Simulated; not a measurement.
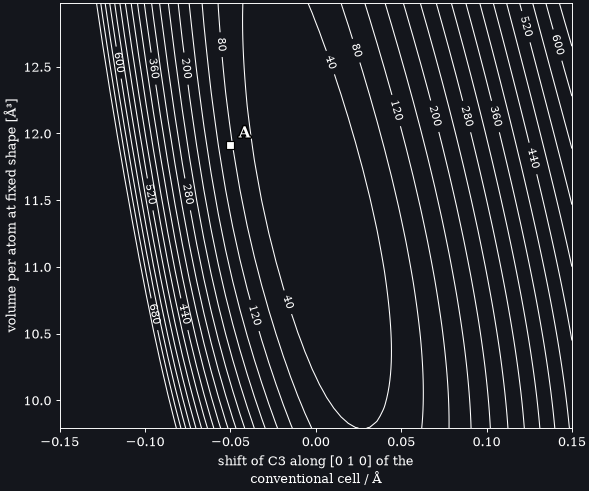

LiC (Immm, No. 71; 4 atoms in the cell). The energy is mapped over a free internal coordinate and the cell. The first coordinate is: shift of C3 along [0 1 0] of the conventional cell, Cartesian (0 1 0), its symmetry partners moved as symmetry demands (measured in the relaxed cell); the second: volume per atom at fixed shape. Nothing is relaxed (all other coordinates fixed). The scan uses a 7 × 7 grid. Points are written as (first, second). All energies are given in meV/atom relative to the lowest grid point. Level of theory: DFT PBEsol, scalar-relativistic, plane waves, PAW. Settings: cutoff 520 eV, k-mesh 8×8×8, gaussian smearing 0.05 eV, no spin polarisation.

The picture shows contour lines labelled in meV/atom (none above 720), the point A. Between grid points the surface is interpolated.

### Which way does the force act at A, and how strong is it?

A, at (−0.05 Å, 11.92 Å³), is not a stationary point. The computed force is 4300 meV/atom for each Å towards larger values of the first coordinate and 51 meV/atom for each Å³ towards larger values of volume per atom at fixed shape.

Cost: the run behind this (4 atoms in its input) took 6 min (wall time) on one thread of Arm Neoverse N1. The command was `dft run input.yaml --threads 1 --pin off --max-ram 2048MiB --backend cpu --events-out ev --progress --plain --runs-dir out`. The host was shared, so the time is rough. The program was a development build.
